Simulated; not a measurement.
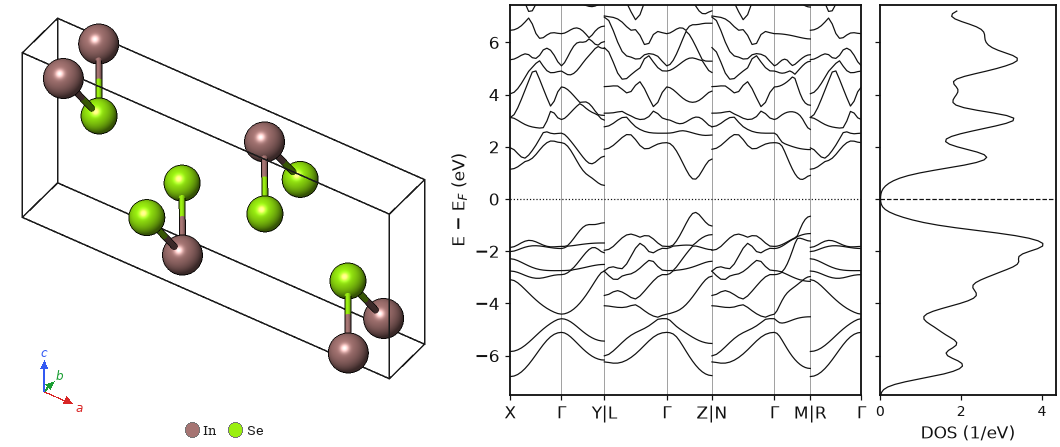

Band structure and density of states, beside the structure. Energies are counted from the Fermi level. The DOS curve is built from the levels of the k mesh with Gaussians 0.55 eV wide, which also blur the band edges; ripples of that width can come from the mesh.

System: InSe, space group C2/m (No. 12), 4 atoms in the primitive cell.

```xyz
4
Lattice="5.8264 -2.0546 0.0000 5.8264 2.0546 0.0000 -1.7232 0.0000 4.5805" Properties=species:S:1:pos:R:3 pbc="T T T"
In   10.2693    0.0000    0.2146
In   -0.3398    0.0000    4.3659
Se    6.5489    0.0000    3.0641
Se    3.3807    0.0000    1.5163
```

Method: PBEsol, built-in PAW, no spin polarisation, no spin-orbit coupling, 6×6×5 k mesh, 420 eV cutoff.

### Read off the fundamental gap and say whether it is direct.

A semiconductor. The gap along this path is 1.04 eV and indirect, from the valence-band top between Γ and Z to the conduction-band bottom at Y; the smallest direct gap is 1.27 eV, between Γ and Z.

### How much do the top valence band and the lowest conduction band disperse along the path?

The top valence band spans 1.5 eV and the lowest conduction band 1.9 eV.

### What are the direct gaps at Γ and X?

The direct gaps are 3.97 eV at Γ and 3.00 eV at X.

Spin-orbit coupling is left out, which matters for In and Se. The PAW data sets were made with another functional. The cell is under a strain of −4 % (uniaxial). LDA, GGA and most meta-GGA functionals understate gaps. The cell comes from a database of computed structures, and whether it is the stable form of this composition wasn't checked. In reduced coordinates of the cell that was run, X is (0, 0.5, 0), Y is (0, 0, −0.5), L is (0, 0.5, −0.5), Z is (−0.5, −0.5, 0.5), N is (−0.5, 0, 0.5), M is (−0.5, −0.5, 0) and R is (−0.5, 0, 0).

The PBEsol band structure behind this (4 atoms in its input) needed 19 s of wall time on 2 threads of Arm Neoverse V1, with a peak memory of 0.57 GiB. Command: `dft run input.yaml --threads 2 --pin off --max-ram 5632MiB --backend cpu --events-out ev --progress --plain --runs-dir out`. The host was shared, so the time is rough. The program was a development build.
